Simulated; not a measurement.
# CuO (P-1): reference runs

How does CuO come out in PBEsol? The cell is run as given and disturbed.

All numbers are computed with an electronic-structure code; they aren't measurements. Logs are shortened: lines on timing, memory, paths and dates and some standing lists are left out, and cuts for length are marked.

**1. The crystal as given**

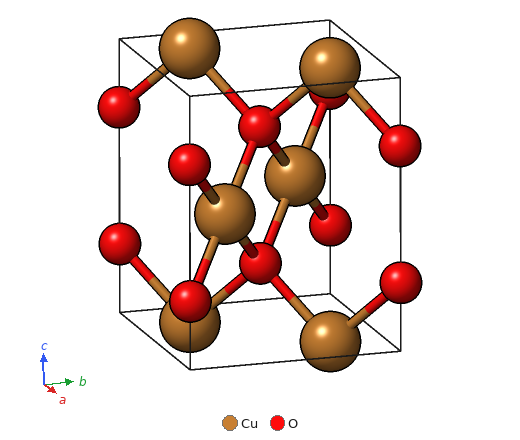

The structure, seen slightly off an axis (copper orange, oxygen red).

The cell comes from a database or a generator and needn't be the stable form of this composition.

**2. Single point, PBEsol**

Input file input.yaml:

```yaml
crystal:
  lattice:
    - [2.8795009639, 0.0, 0.0]
    - [0.039072758, 2.8792794796, 0.0]
    - [0.0174953863, 0.0172449008, 5.1763391994]
  atoms:
    - { symbol: Cu, position: [0.0, 0.5, 0.0] }
    - { symbol: Cu, position: [0.5, 0.0, 0.5] }
    - { symbol: O, position: [0.99842397, 0.00167178, 0.7498871] }
    - { symbol: O, position: [0.00157603, 0.99832822, 0.2501129] }
hamiltonian:
  xc: pbesol
  pseudopotentials: { kind: paw }
kpoints:
  mp_grid: { grid: [9, 9, 5] }
scf:
  occupations: { method: fermi_dirac, width: 0.05 }
output:
  forces: true
  stress: true
  eigenvalues: true
```

Potentials or basis: built-in PAW.

Started as:

```console
> dft run input.yaml --threads 2 --pin off --max-ram 5632MiB --backend cpu --events-out ev --progress --plain --runs-dir out
```

The log of the run:

```text
Warning: RAYON_NUM_THREADS=2 ignored (pool sized by the plan → 2); use --threads N
Engine: dft, aarch64-unknown-linux-gnu
Pseudopotentials: kind: paw
Pseudopotential: Cu, paw, valence charge 19, recommended cutoff 420 eV (normal), Cu.paw
Pseudopotential: O, paw, valence charge 6, recommended cutoff 420 eV (normal), O.paw
Functional definition: PBEsol
  exchange = pbesol_x
  correlation = pbesol_c
Crystal: 4 atoms, lattice volume = 42.916 Å³
Basis set: ecut = 420 eV, 827 PW (Γ), exchange–correlation on 40×40×72 points (8 copies of the dense FFT grid, shifted against one another)
Bands: 30, of which v1, the nominal top of the filled ones, is band 25 counted from 1 (24 counted from 0)
Symmetry: 2 space group operations
Space group: P-1 (ITA 2), of the structure as read, at distance tolerance 3.5e-5 Å
k-points: 203 of 405
Non-local potential: Cu, projectors of the file, l = 0: 3, l = 1: 2, l = 2: 3, l = 3: 1
Non-local potential: O, projectors of the file, l = 0: 2, l = 1: 2, l = 2: 1
PAW form: soft (Blöchl's): semilocal exchange-correlation on the pseudo side does not see the compensation charge
PAW frozen core: Cu, regenerated for the run's functional, and the local potential with it (the file was generated under x = pbe(κ = 0.804, μ = 0.2195149727645171), c = pbe(β = 0.06672455060314922))
PAW frozen core: O, regenerated for the run's functional, and the local potential with it (the file was generated under x = pbe(κ = 0.804, μ = 0.2195149727645171), c = pbe(β = 0.06672455060314922))
PAW one-centre angular grid: Cu, 590 points (default); XC on 64 Gauss nodes
PAW one-centre angular grid: O, 110 points (default); XC on 64 Gauss nodes
Initial density: superposition of atomic densities (neutral atoms: chi_scale 0, normalization atom), corrected by the library's trained network
Initial wavefunctions: pseudopotential atomic-orbital guess
Functional: x = pbesol(κ = 0.804, μ = 0.12345679012345678), c = pbesol(β = 0.046)
SCF iter   1: F=—  HF=-14296.585676 eV  |F-HF|=—  |Δ(HF+E_count)|=         —  Δρ=1.90e-2  dr2=1.06e-1  ethr=1.77e-3  ⟨swp⟩=5.6  Hψ=21638  notcnv=0
preconditioner: auto → LDOS  [metal: Δε(μ)=0.058 eV  Ē_g=11.210 eV  σ=0.050 eV  W_gap=0.28  n_scr=16 (ndim 8)  ℏωp=33.1 eV  f_vac=0.037  D(μ)=2.21/eV (n_scr^D=16)  β→1.0]
SCF iter   2: F=—  HF=-14296.615126 eV  |F-HF|=—  |Δ(HF+E_count)|=   2.95e-2  Δρ=2.82e-2  dr2=1.78e-1  ethr=2.12e-4  ⟨swp⟩=2.4  Hψ=14037  notcnv=0  recentre
SCF iter   3: F=—  HF=-14296.554385 eV  |F-HF|=—  |Δ(HF+E_count)|=   6.07e-2  Δρ=3.86e-3  dr2=5.40e-3  ethr=2.12e-4  ⟨swp⟩=2.2  Hψ=11819  notcnv=0
SCF iter   4: F=—  HF=-14296.553184 eV  |F-HF|=—  |Δ(HF+E_count)|=   1.20e-3  Δρ=2.00e-3  dr2=1.15e-3  ethr=1.08e-5  ⟨swp⟩=2.3  Hψ=10300  notcnv=0
SCF iter   5: F=—  HF=-14296.553000 eV  |F-HF|=—  |Δ(HF+E_count)|=   1.84e-4  Δρ=4.69e-4  dr2=6.08e-5  ethr=2.30e-6  ⟨swp⟩=2.3  Hψ=8363  notcnv=0
SCF iter   6: F=—  HF=-14296.552876 eV  |F-HF|=—  |Δ(HF+E_count)|=   1.24e-4  Δρ=1.00e-4  dr2=2.61e-6  ethr=1.22e-7  ⟨swp⟩=2.0  Hψ=7759  notcnv=0
SCF iter   7: F=—  HF=-14296.552876 eV  |F-HF|=—  |Δ(HF+E_count)|=   1.64e-7  Δρ=4.08e-5  dr2=4.47e-7  ethr=5.21e-9  ⟨swp⟩=2.4  Hψ=9797  notcnv=0
SCF iter   8: F=-14296.552876 eV  HF=-14296.552876 eV  |F-HF|=3.82e-8  |Δ(HF+E_count)|=   2.05e-8  Δρ=1.18e-5  dr2=3.72e-8  ethr=2.00e-10  ⟨swp⟩=4.0  Hψ=19795  notcnv=0
SCF 1 converged in 8 iterations: F = -14296.552876 eV  dr2 = 3.72e-8
SCF converged after 8 iterations
Free energy (F): -14296.552876 eV
Harris-Foulkes:  -14296.552876 eV  (|F-HF|=3.82e-8)
Internal energy: -14296.533693 eV  (E = F + TS)
E sigma→0 (E₀):  -14296.543284 eV
Entropy (-TS):   -0.019183 eV (-4.796 meV/atom)
Fermi energy:    11.259366 eV
--- Per-component energies (eV) ---
  E_band       = -908.833207
  E_kinetic    = 941.341570
  E_local      = -10023.297602  (includes V_loc(G=0)·N_el)
  E_nonlocal   = 879.759421
  E_hartree    = 4333.850997
  E_xc         = -320.651135
  E_vxc        = -413.707751  (∫ρ·V_xc dr)
  E_paw        = -3552.327224  (= ΣΔE_a)
  E_vpaw       = -960.642053  (= ΣTr[D̂ρ^β])
  E_aug_tail   = 0.005495  (compensation charges beyond the density's cutoff)
  E_ewald      = -6555.698196
  E_core_change = 0.482980  (= ΣΔE_core)
  E_smearing   = -0.019183  (= −TS)
  E_closure    = -0.000000  (closes the sum)
  Σ components = -14296.552876   (vs F -14296.552876, Δ=0.00e0)
--- Forces (eV/Å), atoms counted from 1 ---
  atom   1  Cu     0.00000000     0.00000000     0.00000000
  atom   2  Cu     0.00000000     0.00000000     0.00000000
  atom   3  O      0.00525642    -0.00672465     0.00963169
  atom   4  O     -0.00525642     0.00672465    -0.00963169
  max |Σ_I F_I| component: 0.00e0 eV/Å
--- Stress (GPa, compression-positive) ---
       -0.698598      -0.094163      -0.015856
       -0.094163      -0.741465      -0.003742
       -0.015856      -0.003742      -4.658946
  P = ⅓ Tr σ = -2.0330 GPa (-20.330 kbar)
--- Band table (eV; the first three rows and the last of 203) ---
  k-point 0: bands = ["-101.2076", "-101.2037", "-58.8551", "-58.8506", "-58.8159", "-58.8083", "-58.5181", "-58.5154", "-8.7232", "-7.3783", "2.7807", "5.6657", "5.6939", "7.3698", "7.7684", "7.7727", "7.8177", "8.1263", "8.4760", "8.8114", "8.8220", "8.8650", "8.9491", "9.2384", "11.9385", "11.9719", "12.6828", "17.2999", "18.5420", "24.7373"]
  k-point 1: bands = ["-101.2076", "-101.2037", "-58.8551", "-58.8506", "-58.8155", "-58.8088", "-58.5181", "-58.5154", "-8.6158", "-7.5345", "3.1739", "5.6856", "5.7095", "7.1189", "7.5382", "7.5632", "7.5671", "7.8148", "8.7097", "8.8730", "8.9409", "9.1318", "9.1490", "9.1520", "11.7683", "11.7984", "13.1981", "16.4224", "19.7387", "24.8479"]
  k-point 2: bands = ["-101.2076", "-101.2037", "-58.8551", "-58.8506", "-58.8145", "-58.8098", "-58.5181", "-58.5154", "-8.3179", "-7.9088", "4.2333", "5.6819", "5.7229", "5.7346", "7.3299", "7.3306", "7.6454", "7.7719", "8.8201", "8.8939", "8.9193", "8.9607", "9.6295", "9.6388", "11.4304", "11.4463", "14.2273", "15.3132", "21.6746", "23.7388"]
  k-point 202: bands = ["-101.2067", "-101.2029", "-58.8699", "-58.8515", "-58.8125", "-58.8088", "-58.5274", "-58.5186", "-7.9381", "-7.2371", "4.0732", "4.2118", "5.3660", "5.6910", "6.7923", "7.0642", "8.1009", "8.5556", "8.6048", "8.8008", "8.9756", "9.2047", "9.3979", "9.7046", "11.1536", "11.7407", "15.1234", "16.8063", "18.9304", "21.8229"]
```

Run time: 7.3 s. Hardware: 2 threads of Arm Neoverse V1, shared host; peak memory 0.45 GiB.

Results:

```
Free energy            : -14296.5529 eV
Pressure               : -2.0 GPa
Largest force          : 0.013 eV/Å
Band gap on the k mesh : none (metal or under the smearing width)
```

Forces on the atoms (eV/Å):
```
Cu   0.000  0.000  0.000
Cu   0.000  0.000  0.000
O    0.005 -0.007  0.010
O   -0.005  0.007 -0.010
```

Caveat: the pressure holds a Pulay correction of +0.7 GPa for the finite cutoff; the run has no spin polarisation, though such a crystal can be magnetic; semilocal functionals often make such compounds metallic where correlation or magnetic order opens a gap, which also shifts bond lengths.

**3. Single point, PBEsol (atoms moved at random, drawn with an rms of 0.05 Å)**

Input file input.yaml:

```yaml
crystal:
  lattice:
    - [2.8795009639, 0.0, 0.0]
    - [0.039072758, 2.8792794796, 0.0]
    - [0.0174953863, 0.0172449008, 5.1763391994]
  atoms:
    - { symbol: Cu, position: [-0.01301, 0.506555, -0.000129] }
    - { symbol: Cu, position: [0.486387, 0.000991, 0.502537] }
    - { symbol: O, position: [0.995926, -0.009379, 0.747028] }
    - { symbol: O, position: [3.9e-05, 0.991715, 0.250013] }
hamiltonian:
  xc: pbesol
  pseudopotentials: { kind: paw }
kpoints:
  mp_grid: { grid: [9, 9, 5] }
scf:
  occupations: { method: fermi_dirac, width: 0.05 }
output:
  forces: true
  stress: true
  eigenvalues: true
```

Potentials or basis: built-in PAW.

Started as:

```console
> dft run input.yaml --threads 2 --pin off --max-ram 5632MiB --backend cpu --events-out ev --progress --plain --runs-dir out
```

The log of the run:

```text
Warning: RAYON_NUM_THREADS=2 ignored (pool sized by the plan → 2); use --threads N
[... 7 set-up lines as earlier in the session ...]
Crystal: 4 atoms, lattice volume = 42.916 Å³
Basis set: ecut = 420 eV, 827 PW (Γ), exchange–correlation on 40×40×72 points (8 copies of the dense FFT grid, shifted against one another)
Bands: 30, of which v1, the nominal top of the filled ones, is band 25 counted from 1 (24 counted from 0)
Symmetry: 1 space group operations
Space group: P1 (ITA 1), of the structure as read, at distance tolerance 3.5e-5 Å
k-points: 203 of 405 (time reversal used)
[... 10 set-up lines as earlier in the session ...]
SCF iter   1: F=—  HF=-14296.554923 eV  |F-HF|=—  |Δ(HF+E_count)|=         —  Δρ=1.89e-2  dr2=1.05e-1  ethr=1.77e-3  ⟨swp⟩=5.6  Hψ=21631  notcnv=0
preconditioner: auto → LDOS  [metal: Δε(μ)=0.038 eV  Ē_g=11.209 eV  σ=0.050 eV  W_gap=0.19  n_scr=16 (ndim 8)  ℏωp=33.1 eV  f_vac=0.036  D(μ)=2.24/eV (n_scr^D=18)  β→1.0]
SCF iter   2: F=—  HF=-14296.586222 eV  |F-HF|=—  |Δ(HF+E_count)|=   3.13e-2  Δρ=2.85e-2  dr2=1.83e-1  ethr=2.09e-4  ⟨swp⟩=2.3  Hψ=13860  notcnv=0  recentre
SCF iter   3: F=—  HF=-14296.523940 eV  |F-HF|=—  |Δ(HF+E_count)|=   6.23e-2  Δρ=3.86e-3  dr2=5.42e-3  ethr=2.09e-4  ⟨swp⟩=2.2  Hψ=11818  notcnv=0
SCF iter   4: F=—  HF=-14296.522762 eV  |F-HF|=—  |Δ(HF+E_count)|=   1.18e-3  Δρ=1.99e-3  dr2=1.15e-3  ethr=1.08e-5  ⟨swp⟩=2.3  Hψ=10506  notcnv=0
SCF iter   5: F=—  HF=-14296.522582 eV  |F-HF|=—  |Δ(HF+E_count)|=   1.80e-4  Δρ=4.83e-4  dr2=6.39e-5  ethr=2.31e-6  ⟨swp⟩=2.2  Hψ=8400  notcnv=0
SCF iter   6: F=—  HF=-14296.522483 eV  |F-HF|=—  |Δ(HF+E_count)|=   9.92e-5  Δρ=9.83e-5  dr2=2.54e-6  ethr=1.28e-7  ⟨swp⟩=2.0  Hψ=7767  notcnv=0
SCF iter   7: F=—  HF=-14296.522483 eV  |F-HF|=—  |Δ(HF+E_count)|=   1.26e-7  Δρ=4.06e-5  dr2=4.30e-7  ethr=5.07e-9  ⟨swp⟩=2.3  Hψ=9648  notcnv=0
SCF iter   8: F=-14296.522483 eV  HF=-14296.522483 eV  |F-HF|=1.56e-8  |Δ(HF+E_count)|=   2.25e-8  Δρ=8.58e-6  dr2=1.94e-8  ethr=2.00e-10  ⟨swp⟩=4.1  Hψ=20537  notcnv=0
SCF 1 converged in 8 iterations: F = -14296.522483 eV  dr2 = 1.94e-8
SCF converged after 8 iterations
Free energy (F): -14296.522483 eV
Harris-Foulkes:  -14296.522483 eV  (|F-HF|=1.56e-8)
Internal energy: -14296.503145 eV  (E = F + TS)
E sigma→0 (E₀):  -14296.512814 eV
Entropy (-TS):   -0.019338 eV (-4.834 meV/atom)
Fermi energy:    11.253849 eV
--- Per-component energies (eV) ---
  E_band       = -908.984897
  E_kinetic    = 941.409402
  E_local      = -10025.552241  (includes V_loc(G=0)·N_el)
  E_nonlocal   = 879.785096
  E_hartree    = 4334.855053
  E_xc         = -320.663703
  E_vxc        = -413.724332  (∫ρ·V_xc dr)
  E_paw        = -3552.325823  (= ΣΔE_a)
  E_vpaw       = -960.623787  (= ΣTr[D̂ρ^β])
  E_aug_tail   = 0.005434  (compensation charges beyond the density's cutoff)
  E_ewald      = -6554.499344
  E_core_change = 0.482980  (= ΣΔE_core)
  E_smearing   = -0.019338  (= −TS)
  E_closure    = 0.000000  (closes the sum)
  Σ components = -14296.522483   (vs F -14296.522483, Δ=0.00e0)
--- Forces (eV/Å), atoms counted from 1 ---
  atom   1  Cu     0.13282459    -0.62905746    -0.00885239
  atom   2  Cu     0.50560948    -0.12236591    -0.30723773
  atom   3  O     -0.32743902     0.39143571     0.27347537
  atom   4  O     -0.31100789     0.35998888     0.04263292
  max |Σ_I F_I| component: 1.82e-5 eV/Å
--- Stress (GPa, compression-positive) ---
       -0.267690       0.027906      -0.120190
        0.027905      -0.786526      -0.213158
       -0.120190      -0.213158      -4.136607
  P = ⅓ Tr σ = -1.7303 GPa (-17.303 kbar)
--- Band table (eV; the first three rows and the last of 203) ---
  k-point 0: bands = ["-101.2334", "-101.1861", "-58.8854", "-58.8436", "-58.8302", "-58.7907", "-58.5352", "-58.5039", "-8.7266", "-7.3805", "2.7802", "5.6182", "5.7245", "7.3380", "7.6264", "7.7367", "7.9448", "8.1537", "8.4399", "8.8192", "8.8693", "8.8798", "8.9513", "9.2523", "11.9150", "11.9773", "12.6786", "17.3119", "18.5289", "24.6941"]
  k-point 1: bands = ["-101.2334", "-101.1861", "-58.8854", "-58.8435", "-58.8303", "-58.7907", "-58.5352", "-58.5039", "-8.6198", "-7.5358", "3.1705", "5.6323", "5.7407", "7.0878", "7.5033", "7.5360", "7.5922", "7.8576", "8.6744", "8.8635", "8.9413", "9.0791", "9.1926", "9.2325", "11.7461", "11.8058", "13.1938", "16.4207", "19.7381", "24.8051"]
  k-point 2: bands = ["-101.2334", "-101.1862", "-58.8854", "-58.8434", "-58.8303", "-58.7909", "-58.5352", "-58.5039", "-8.3264", "-7.9053", "4.2166", "5.5287", "5.7287", "5.8830", "7.3096", "7.3257", "7.6401", "7.7767", "8.7993", "8.8790", "8.9232", "8.9535", "9.6505", "9.6726", "11.4033", "11.4655", "14.2200", "15.3062", "21.6775", "23.7428"]
  k-point 202: bands = ["-101.2325", "-101.1853", "-58.9002", "-58.8415", "-58.8312", "-58.7897", "-58.5357", "-58.5159", "-7.9390", "-7.2422", "4.0478", "4.2282", "5.3594", "5.7064", "6.7579", "7.0878", "8.0856", "8.5589", "8.5964", "8.7886", "8.9569", "9.2074", "9.4144", "9.7262", "11.1370", "11.7304", "15.0945", "16.8412", "18.9300", "21.8195"]
```

It took 13 s on 2 threads of Arm Neoverse V1, shared host; peak memory 0.43 GiB.

Results:

```
Free energy            : -14296.5225 eV
Pressure               : -1.7 GPa
Largest force          : 0.643 eV/Å
Band gap on the k mesh : none (metal or under the smearing width)
```

Forces on the atoms (eV/Å):
```
Cu   0.133 -0.629 -0.009
Cu   0.506 -0.122 -0.307
O   -0.327  0.391  0.273
O   -0.311  0.360  0.043
```

Caveat: the pressure holds a Pulay correction of +0.7 GPa for the finite cutoff; the run has no spin polarisation, though such a crystal can be magnetic; semilocal functionals often make such compounds metallic where correlation or magnetic order opens a gap, which also shifts bond lengths.
